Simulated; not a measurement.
# SnS$_{2}$ (slab): what the fields show

```cif
data_structure
_symmetry_space_group_name_H-M 'P 1'
_symmetry_Int_Tables_number 1
_cell_length_a 3.6685
_cell_length_b 3.6685
_cell_length_c 37.4369
_cell_angle_alpha 90.000
_cell_angle_beta 90.000
_cell_angle_gamma 120.000
_cell_volume 436.32
loop_
_atom_site_label
_atom_site_type_symbol
_atom_site_fract_x
_atom_site_fract_y
_atom_site_fract_z
_atom_site_occupancy
S1 S 0.00000 0.00000 0.22705 1
Sn1 Sn 0.33333 0.66667 0.26659 1
S2 S 0.66667 0.33333 0.30606 1
S3 S 0.00000 0.00000 0.38268 1
Sn2 Sn 0.66667 0.33333 0.42222 1
S4 S 0.33333 0.66667 0.46169 1
S5 S 0.00000 0.00000 0.53833 1
Sn3 Sn 0.33333 0.66667 0.57787 1
S6 S 0.66667 0.33333 0.61734 1
S7 S 0.00000 0.00000 0.69404 1
Sn4 Sn 0.66667 0.33333 0.73358 1
S8 S 0.33333 0.66667 0.77315 1
```

Level of theory: DFT PBE+D3(BJ), scalar-relativistic, plane waves, PAW.

Core electrons are frozen (PAW), and the valence fields are smoothed inside the atomic spheres.

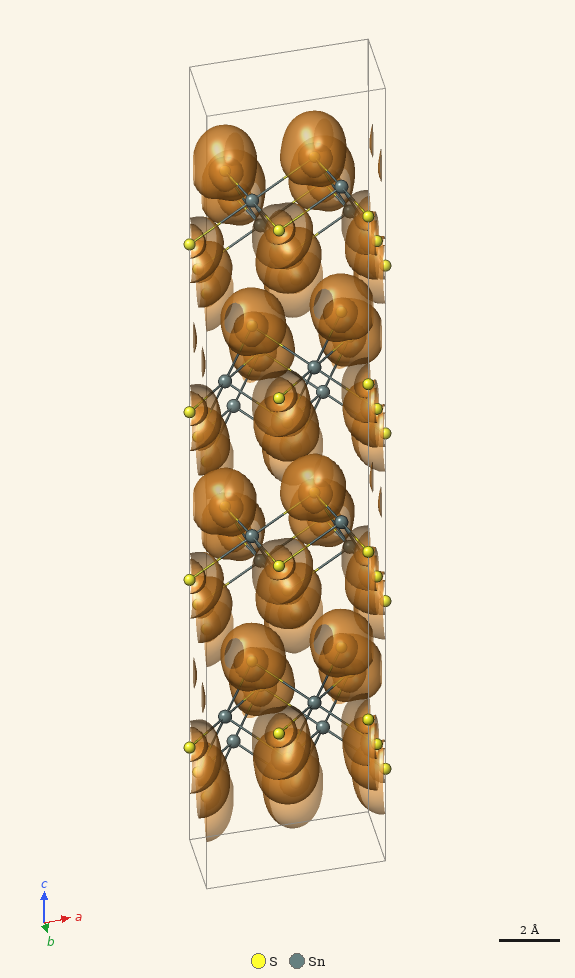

Figure 1. Isosurface of the electron localisation function at 0.75 (orange), seen at an oblique angle. Core shells and regions of very low density are left out. Sticks mark near contacts.

Question: What do the ELF domains correspond to?

Answer: The surface consists of eight regions wrapped around S (the valence shell of each), counted in one cell of 12 atoms. Counts are for one cell; the picture repeats the cell along the surface. Along the contacts the grid gives the following. Sn–S (2.58 Å): the ELF peaks at about 0.85 in the valence shell of S, 0.8 Å from its nucleus, and is about 0.55 at the midpoint.

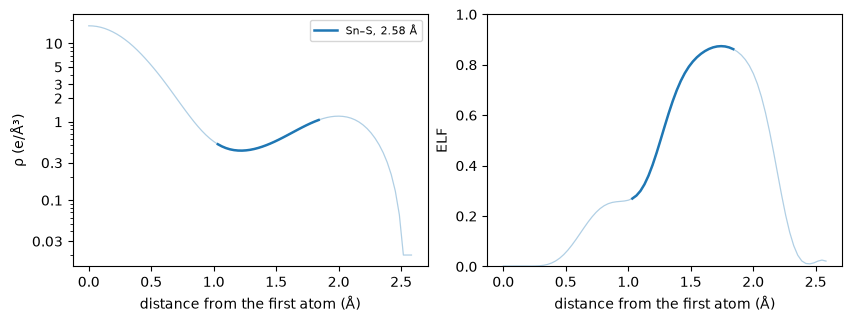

Figure 2. Valence charge density (pseudo) and ELF along straight lines between neighbouring atoms. Thin, pale parts lie inside the atomic spheres.

Question: What can be read from the curves?

Answer: Sn–S (2.58 Å): ρ at the midpoint is about 0.44 e/Å³; the ELF peaks at about 0.85 in the valence shell of S, 0.8 Å from its nucleus, and is about 0.55 at the midpoint.

Question: Metal or insulator at this level of theory?

Answer: It is gapped, with a Kohn–Sham gap of 1.3 eV at the computed k-points, an upper bound to the gap of this method.

Run time: a run of the PBE+D3(BJ) relaxation behind this (12 atoms in its input) took 5 min (wall time) on 2 threads of Intel Xeon at 2.5 GHz (Skylake/Cascade Lake), with a peak memory of 0.85 GiB. Command: `dft run input.yaml --threads 2 --pin off --max-ram 5120MiB --backend cpu --events-out ev --progress --plain --runs-dir out`. The host was shared with other jobs. The program was a development build.
